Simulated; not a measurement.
Te

The calculation's input:

```
crystal:
  lattice:
    - [4.2901598069, 0.0, 0.0]
    - [-2.1450799035, 3.715387379, 0.0]
    - [0.0, 0.0, 5.8808509013]
  atoms:
    - { symbol: Te, position: [0.2747245474, 0.0, 0.3333333333] }
    - { symbol: Te, position: [0.0, 0.2747245474, 0.6666666667] }
    - { symbol: Te, position: [0.7252754526, 0.7252754526, 0.0] }
basis:
  ecutwfc: 500
kpoints:
  mp_grid: { grid: [9, 9, 6] }
hamiltonian:
  xc: r2scan
  dispersion: d3bj
scf:
  occupations: { method: gaussian, width: 0.02 }
output:
  forces: true
  stress: true
  eigenvalues: true
  write_density: true
  write_potential: true
  elf: true
  volumetric_format: npy
relax:
  adjacent_minimum: "off"
  f_tol: 0.01
  max_steps: 30
  cell: { stress_tol: 0.1, fix: [volume] }
```

Run with:

```sh
dft run input.yaml --threads 2 --pin off --max-ram 5120MiB --backend cpu --events-out ev --progress --plain --runs-dir out
```

Below, planes, directions and counts refer to the conventional cell (a = 4.27 Å, b = 4.27 Å, c = 5.95 Å, α = 90.00°, β = 90.00°, γ = 120.00°).

The fields are those of the run's last geometry, not of the input's.

Space group P3₁21; changed on purpose from its base cell (volume × 0.91, shape and atoms relaxed); computed pressure about 3 GPa in this cell.

Theory: DFT r2SCAN+D3(BJ), scalar-relativistic, plane waves, PAW.

### What can the converged valence pseudo-density and electron localisation function tell about the bonding?

Te–Te (2.87 Å): the density is about 0.39 e/Å³ at the midpoint; the ELF peaks at about 0.65 between the atoms.

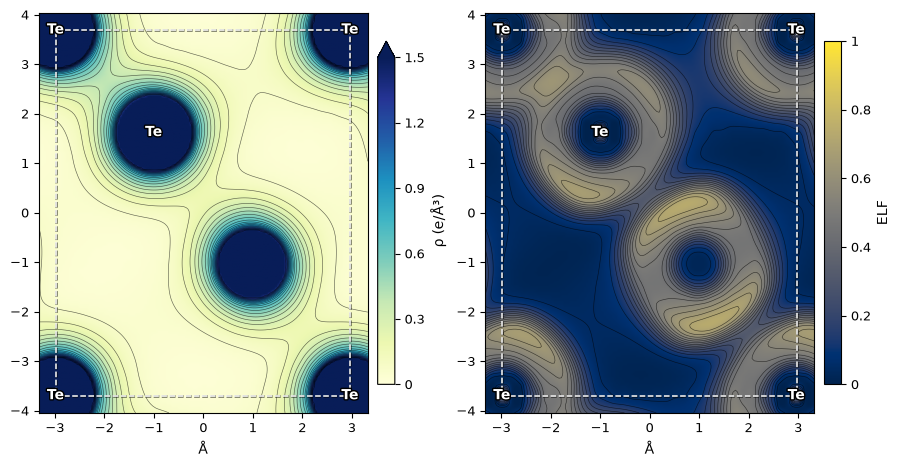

Computed valence pseudo-density and electron localisation function on the (110) plane of the conventional cell, in this order. Atoms just off the plane (Te, 0.3 Å away) can leave unmarked features too.

Core electrons are frozen (PAW), and the valence fields are smoothed inside the atomic spheres.

Timing: the r2SCAN+D3(BJ) fixed-volume relaxation behind this (3 atoms in its input) took 2 min (wall time) on 2 threads of Intel Xeon at 2.5 GHz (Skylake/Cascade Lake), with a peak memory of 0.62 GiB. The host was shared, so the time is rough. The program was a development build.
